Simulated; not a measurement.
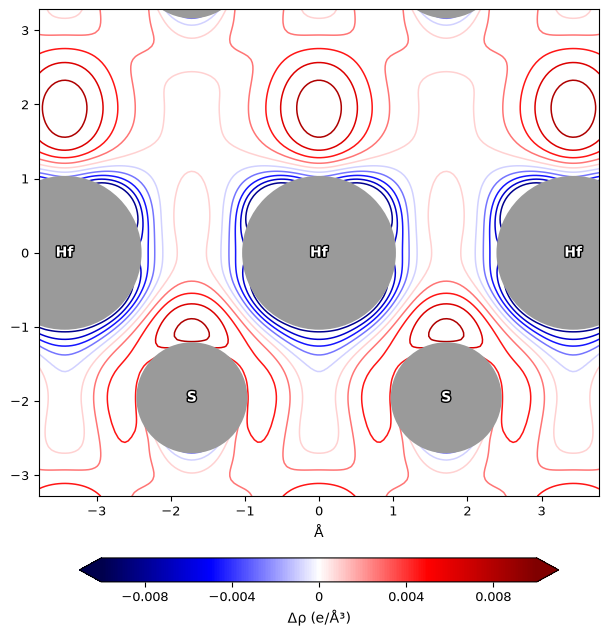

HfS: difference of two self-consistent densities at the same geometry, ρ(HSE06) − ρ(PBE), on the (110) plane of the conventional cell. Grey discs cover the cores, where the PAW densities can't be compared. Cores are masked to 1.0 Å (Hf) and 0.7 Å (S).

Space group P-6m2. The cell comes from a database of computed structures, not from a measurement.

Both runs: unnamed code, scalar-relativistic, plane waves and PAW, same cutoff, k-points and PAW files (made with PBE).

Q: How does the change of level move the electrons?

A: Against PBE, and outside the masked cores, the largest gain, 0.009 e/Å³, lies 2.0 Å from a hafnium nucleus and 2.6 Å from a sulfur one, and the largest loss lies at the edge of the masked core of Hf.
Bader charges are Hf +1.37 and S −1.37 e with PBE and Hf +1.44 and S −1.44 e with HSE06.
At this volume the pressure is 2 GPa with PBE and roughly 0 GPa with HSE06.

Timing: of two timed runs behind this (inputs of 2 atoms), the shorter needed 14 s of wall time and the longer 3.5 min, on one thread of Arm Neoverse V2. The hosts were shared, and the program was a development build.
